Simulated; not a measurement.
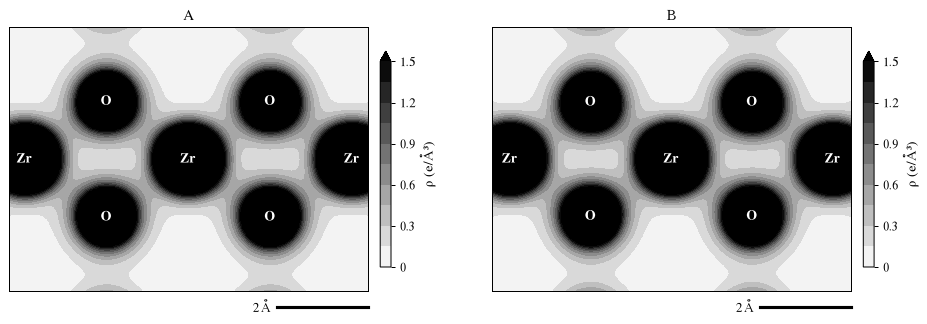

ZrO$_{2}$. The valence pseudo-density of two cells that differ in size, on the (11̄0) plane of each (indices in the axes of the calculation cell), at one length scale and on one colour scale: A has 11.0 Å³ an atom and B 10.6.

Space group Fm-3m; a cell that goes back to a database of computed crystals (as listed there, or changed since), not necessarily the ambient phase.

These are results of an electronic-structure code, Kohn-Sham DFT of a periodic cell, PBEsol, built-in PAW, not measurements.

In a PAW calculation such maps are meaningful between the atoms, not at the nuclei.

What changes from the larger cell to the smaller?

From the larger cell to the smaller, the shortest Zr–O contact goes from 2.20 to 2.17 Å, and the density at its midpoint from 0.53 to 0.57 e/Å³; the pressure goes from −3.8 to 7 GPa; the Kohn–Sham gap goes from 3.3 eV to 3.4 eV.

Run times: of two timed runs behind this (PBEsol single point; inputs of 3 atoms), the shorter took 1.2 s of wall time and the longer 1.5 s, on one thread of Intel Xeon at 2.3 GHz. The hosts were shared, so the times are rough. The program was a development build.
